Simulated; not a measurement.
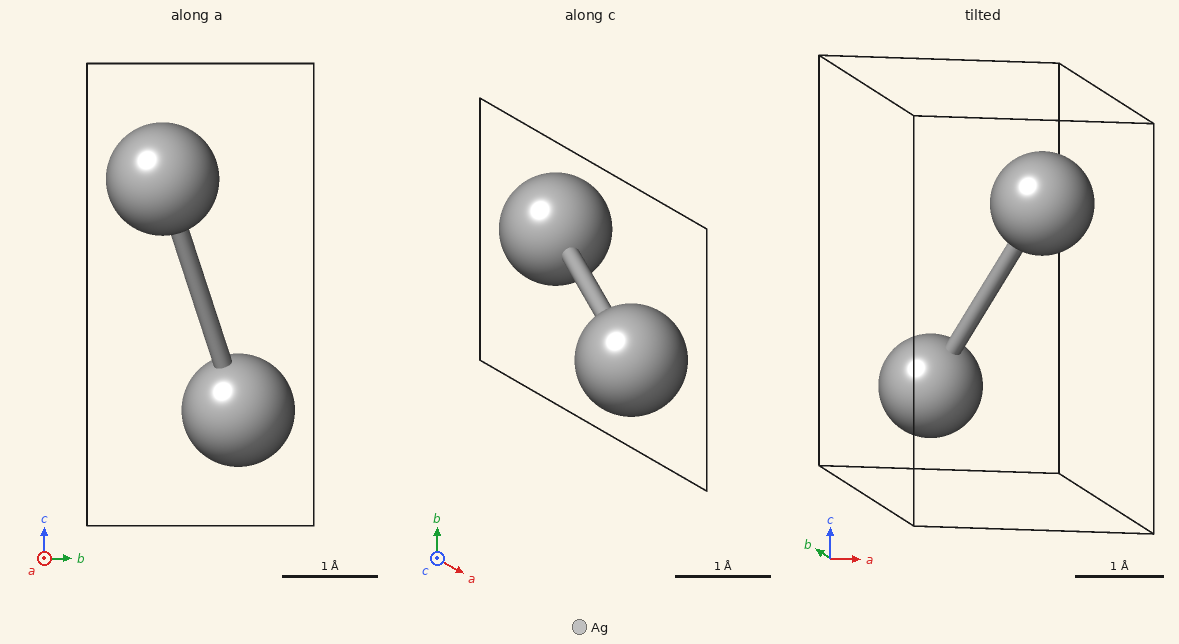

A ball-and-stick rendering, viewed along the a axis, along the c axis and slightly off an axis. Atoms at the boundary of the conventional unit cell (the box) are drawn once for each face, edge or corner they touch. Cell: a = 2.759 Å, b = 2.759 Å, c = 4.867 Å, α = 90.00°, β = 90.00°, γ = 120.00°.

Description:

The element is silver. The lattice is primitive hexagonal and the space group P6_3/mmc (No. 194). It belongs to the family called hexagonal close-packed (Mg type). The cell holds two atoms. Each Ag atom is coordinated by twelve Ag in an anticuboctahedral arrangement at about 2.8 to 2.9 Å. The bonds build a three-dimensional framework.

Provenance: a structure as deposited in the Crystallography Open Database. The cell was then strained or its atoms displaced on purpose. It was run through an electronic-structure code as a DFT input.

At this level of theory the cell isn't at rest (compressed, at 11 GPa), so its distances can differ from those at equilibrium, the more so the softer the solid.

Timing: the r2SCAN single point behind this (2 atoms in its input) needed 23 s of wall time on 2 threads of Arm Neoverse V1, with a peak memory of 0.65 GiB. The host was shared with other jobs. The program was a development build.
